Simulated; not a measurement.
# Ga₇NiP₈: geometry relaxation (part 1 of 3)

- system: Ga₇NiP₈ (defect cell, 16 atoms in the cell)
- method: DFT PBE, scalar-relativistic, plane waves, PAW, spin-polarised

The structure derives from a Materials Project entry. It belongs to a series of runs on one base structure; here: Ni on a Ga site (b), charge +0, atoms relaxed at the host's cell. Figures and captions count atoms from 1; the log counts them from 0 in places.

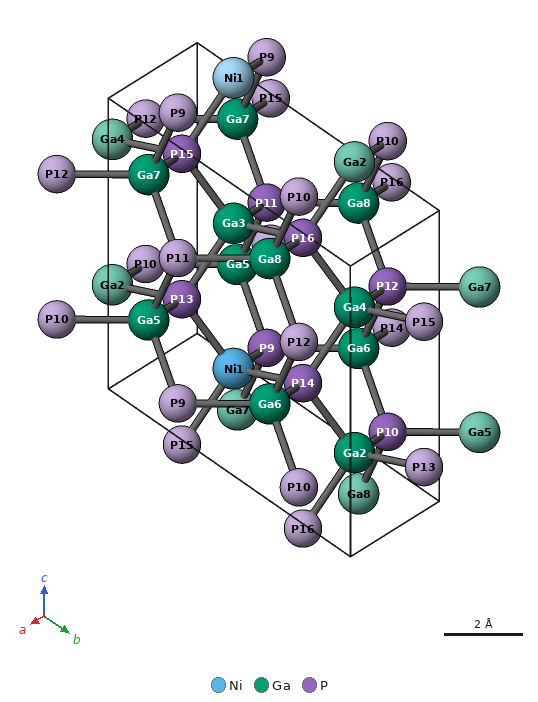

Fig. 1: The input geometry (ball-and-stick view of the cell of the calculation, seen slightly off an axis; neighbours outside the cell are drawn fainter; atoms are numbered from 1 in the order of the input). Near neighbours in the crystal (not all of them lie inside the picture): Ni has 4 P at 2.38 to 2.39 Å; Ga has 4 P at 2.38 to 2.39 Å; P has 3 Ga at 2.38 to 2.39 Å and 1 Ni at 2.38 to 2.39 Å; P has 4 Ga at 2.38 to 2.39 Å.

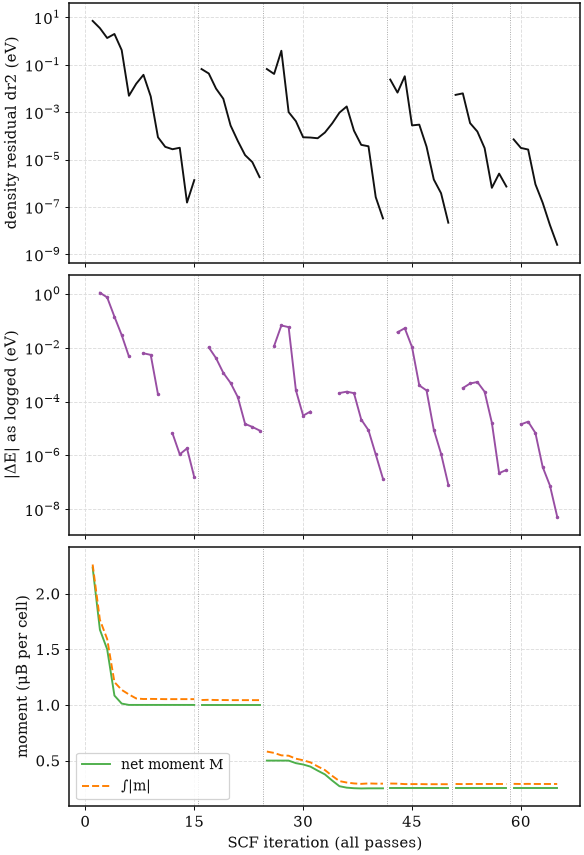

Fig. 2: Convergence of the self-consistent field: density residual dr2, size of the energy change and magnetic moment against the SCF iteration. The dotted lines part the SCF passes of the relaxation: geometry steps, rejected trials and re-solves on a re-selected basis. The 6 passes take 7 to 17 iterations each, 65 in all. The net moment goes from 2.2 to 0.2 μB per cell.

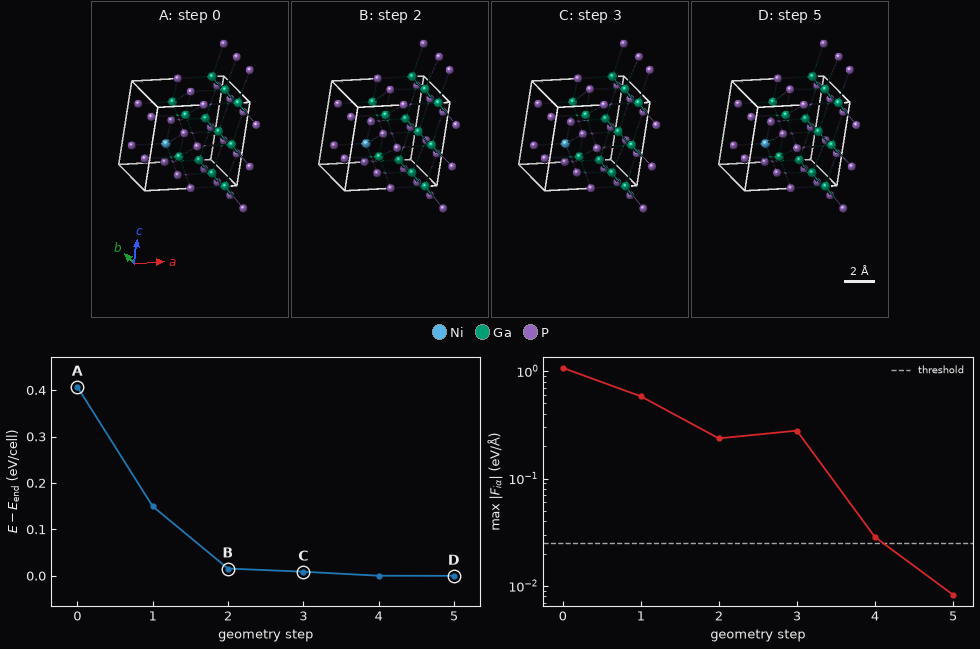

Fig. 3: Frames of the relaxation (ball-and-stick view of the cell of the calculation (origin shifted), with bonded neighbours outside it, seen slightly off an axis) above the curves, on which the letters mark them (the first geometry is step 0 here and step 1 in the log).

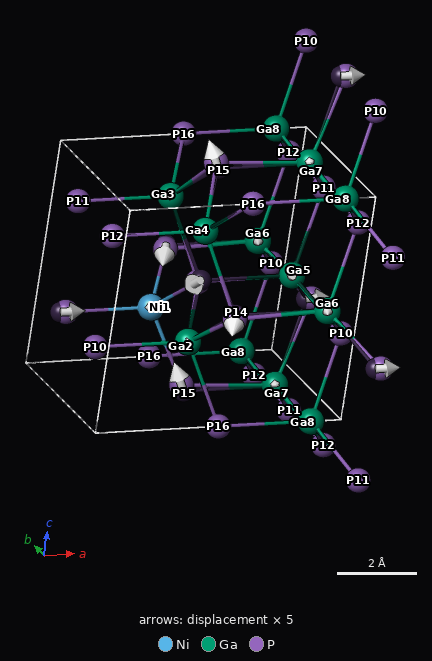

Fig. 4: Start (faint) and end (solid) with the displacements as white arrows, magnified 5 times (ball-and-stick view of the cell of the calculation (origin shifted), with bonded neighbours outside it, seen slightly off an axis). After 5 geometry steps the energy has fallen by 0.407 eV per cell of the calculation. Largest force component: 1.1 eV/Å at the start, 0.0083 eV/Å at the end. The largest moves, 0.17 Å, are those of P13, P14 and P15. By element the largest moves are P 0.17 Å, Ni 0.04 Å, Ga 0.04 Å. The cell stays as it was. Among the contacts that change: Ni1–P9 2.392 → 2.216 Å, Ni1–P13 2.381 → 2.228 Å, Ga2–P13 2.381 → 2.434 Å, Ga5–P13 2.392 → 2.441 Å. Among the angles that change: P14–Ga4–P15 109.2° → 117.3°, Ni1–P15–Ga7 109.8° → 113.8°, Ga3–P15–Ga4 109.2° → 105.1°. (Atoms are counted from 1 in the order of the input.)

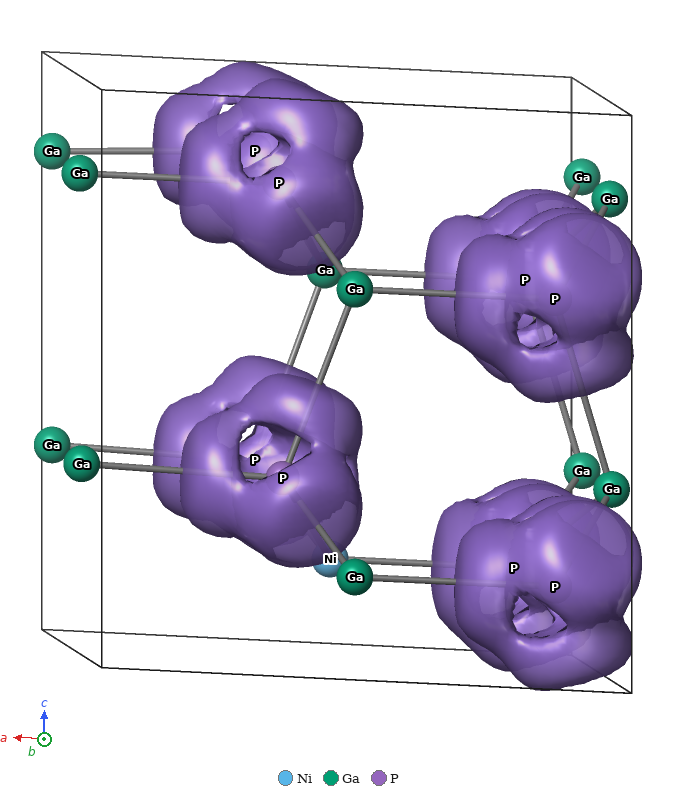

Fig. 5: Isosurface of the ELF at 0.75 (purple), seen at an oblique angle. Core shells and regions of very low density are left out. Sticks mark near contacts. The outline is the calculation cell. Profiles from the grid: Ni–P (2.22 Å): the ELF is about 0.55 at the midpoint. Ga–P (2.38 Å): the ELF is about 0.75 at the midpoint. In a PAW calculation such maps are meaningful between the atoms, not at the nuclei.

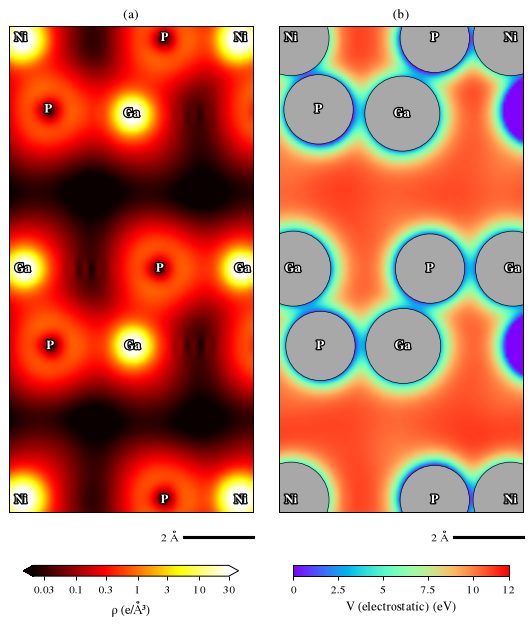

Fig. 6: (a) valence electron density; (b) electrostatic potential (local pseudopotential plus Hartree) felt by an electron on the (011) plane of the calculation cell. Grey discs, where drawn, cover atomic cores. Atoms in the plane: Ni, Ga and P. Ni–P (2.22 Å): the density is about 0.62 e/Å³ at the midpoint. Ga–P (2.38 Å): ρ is about 0.53 e/Å³ halfway. Ga–P (2.42 Å): ρ is about 0.49 e/Å³ halfway. Away from the nuclei the density in this plane falls to 0.01 e/Å³ at its lowest. Outside the cores the potential energy rises away from the atoms and is highest about 2.2 Å from the nearest atoms; outside the discs it spans about 11 eV, and its zero is arbitrary.

The input and output of the run follow.

Input
```yaml
crystal:
  lattice:
    - [0.0, 0.0, -6.3938254072]
    - [3.8810974672, -6.7222580023, 0.0]
    - [-7.7621949344, 0.0, 0.0]
  atoms:
    - { symbol: Ni, position: [0.5000496605, 0.3333333333, 0.1666666667], spin: 2.0 }
    - { symbol: Ga, position: [0.5000496605, 0.8333333333, 0.1666666667] }
    - { symbol: Ga, position: [0.5000496605, 0.3333333333, 0.6666666667] }
    - { symbol: Ga, position: [0.5000496605, 0.8333333333, 0.6666666667] }
    - { symbol: Ga, position: [4.96605e-05, 0.1666666667, 0.3333333333] }
    - { symbol: Ga, position: [4.96605e-05, 0.6666666667, 0.3333333333] }
    - { symbol: Ga, position: [4.96605e-05, 0.1666666667, 0.8333333333] }
    - { symbol: Ga, position: [4.96605e-05, 0.6666666667, 0.8333333333] }
    - { symbol: P, position: [0.1259503395, 0.3333333333, 0.1666666667] }
    - { symbol: P, position: [0.1259503395, 0.8333333333, 0.1666666667] }
    - { symbol: P, position: [0.1259503395, 0.3333333333, 0.6666666667] }
    - { symbol: P, position: [0.1259503395, 0.8333333333, 0.6666666667] }
    - { symbol: P, position: [0.6259503395, 0.1666666667, 0.3333333333] }
    - { symbol: P, position: [0.6259503395, 0.6666666667, 0.3333333333] }
    - { symbol: P, position: [0.6259503395, 0.1666666667, 0.8333333333] }
    - { symbol: P, position: [0.6259503395, 0.6666666667, 0.8333333333] }
  host:
    lattice:
      - [3.8810974672, 0.0, 0.0]
      - [-1.9405487336, 3.3611290012, 0.0]
      - [0.0, 0.0, 6.3938254072]
    atoms:
      - { symbol: Ga, position: [0.6666666667, 0.3333333333, 0.4999503395] }
      - { symbol: Ga, position: [0.3333333333, 0.6666666667, -4.96605e-05] }
      - { symbol: P, position: [0.6666666667, 0.3333333333, 0.8740496605] }
      - { symbol: P, position: [0.3333333333, 0.6666666667, 0.3740496605] }
basis:
  ecutwfc: 420
  xc_grid: 2
kpoints:
  mp_grid: { grid: [2, 2, 2], shift: [0.0, 0.0, 0.0] }
hamiltonian:
  xc: pbe
scf:
  occupations: { method: gaussian, width: 0.01 }
output:
  forces: true
  stress: false
  eigenvalues: true
  populations: true
  charged_corrections:
    defect_position: [0.50004966, 0.33333333, 0.16666667]
    epsilon: [[12.175, 0.0, 0.0], [0.0, 12.175, 0.0], [0.0, 0.0, 12.9624]]
  write_density: true
  write_potential: true
  elf: true
  volumetric_format: npy
magnetization:
  spin_polarized: true
relax:
  adjacent_minimum: "off"
  f_tol: 0.025
  max_steps: 45
```

Run as:
```bash
dft run input.yaml --threads 4 --pin off --max-ram 10240MiB --backend cpu --events-out ev --progress --plain --runs-dir out
```

Log
```
Engine: dft, aarch64-unknown-linux-gnu
Pseudopotentials: kind: paw
Pseudopotential: Ni, paw, valence charge 18, recommended cutoff 420 eV (normal), Ni.paw
Pseudopotential: Ga, paw, valence charge 13, recommended cutoff 420 eV (normal), Ga.paw
Pseudopotential: P, paw, valence charge 5, recommended cutoff 420 eV (normal), P.paw
Functional definition: PBE
  parameter kappa = 0.804
  parameter beta = 0.06672455060314922
  exchange = pbe_x(kappa = kappa, mu = beta*pi^2/3)
  correlation = pbe_c(beta = beta)
Crystal: 16 atoms, lattice volume = 333.626 Å³
Basis set: ecut = 420 eV, 6459 PW (Γ), exchange–correlation on 90×108×108 points (8 copies of the dense FFT grid, shifted against one another)
Bands: 92, of which v1, the nominal top of the filled ones, is band 75 counted from 1 (74 counted from 0)
Symmetry: 6 space group operations
Space group: P3m1 (ITA 156), of the structure as read, at distance tolerance 6.9e-5 Å
Magnetic group: BNS 156.49 (UNI 1279), of the structure as read, at distance tolerance 6.9e-5 Å
k-points: 4 of 8
Non-local potential: Ni, projectors of the file, l = 0: 3, l = 1: 2, l = 2: 3, l = 3: 1
Non-local potential: Ga, projectors of the file, l = 0: 2, l = 1: 2, l = 2: 3, l = 3: 1
Non-local potential: P, projectors of the file, l = 0: 2, l = 1: 2, l = 2: 2
PAW form: soft (Blöchl's): semilocal exchange-correlation on the pseudo side does not see the compensation charge
PAW one-centre angular grid: Ni, 590 points (default); XC on 64 Gauss nodes
PAW one-centre angular grid: Ga, 590 points (default); XC on 64 Gauss nodes
PAW one-centre angular grid: P, 110 points (default); XC on 64 Gauss nodes
Initial density: superposition of atomic densities (chi_scale 0.1, normalization cell)
Starting moments: Σ|m| = 2 μB on 1 of 16 sites
Initial wavefunctions: pseudopotential atomic-orbital guess
Functional: x = pbe(κ = 0.804, μ = 0.2195149727645171), c = pbe(β = 0.06672455060314922)
```

A run of the PBE relaxation behind this (16 atoms in its input) took 47 s (wall time) on 4 threads of Arm Neoverse V1, with a peak memory of 1 GiB. The machine was shared with other jobs. The program was a development build.
